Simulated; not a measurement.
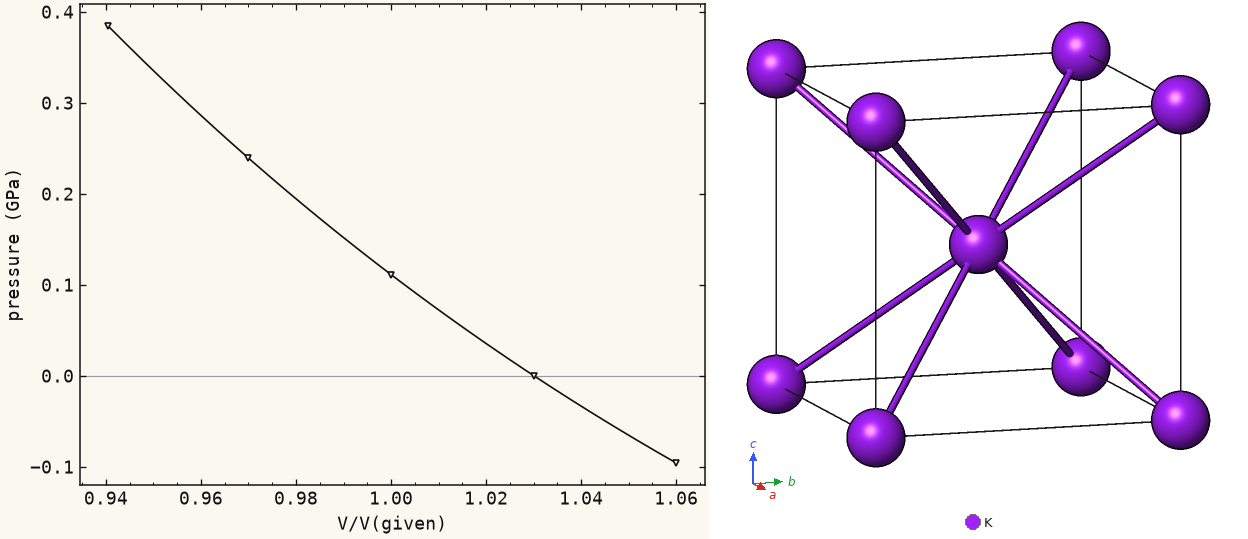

Computed with an electronic-structure code: periodic Kohn-Sham DFT of a crystal at fixed atoms, scaled to the stated factor times the given cell; pressure positive in compression. Level: PBE.

method frozen-core PAW; relativity scalar; k mesh 10×10×10; occupations Fermi–Dirac; smearing width 0.08 eV; wave cutoff 420 eV; PAW set soft_2.

Cell as given: a = 4.535 Å, b = 4.535 Å, c = 4.535 Å, α = 109.47°, β = 109.47°, γ = 109.47°; 1 atom.

**Figure.** Pressure against V/V(given) for K, space group Im-3m (No. 229). The conventional cell is drawn beside the plot.

V(given) is 71.77 Å³/atom.

The pressure falls from 0.384 GPa at V/V(given) 0.941 to −0.096 GPa at 1.060, and changes sign near 1.030. The volume at zero pressure from a fit of the pressures is 73.9 Å³/atom. The bulk modulus from that fit is 3.54 GPa.

Run times: 5 timed runs behind this took 1.7 to 6.5 s of wall time each (median 1.8 s), on one thread (processor not recorded). The program was a development build.
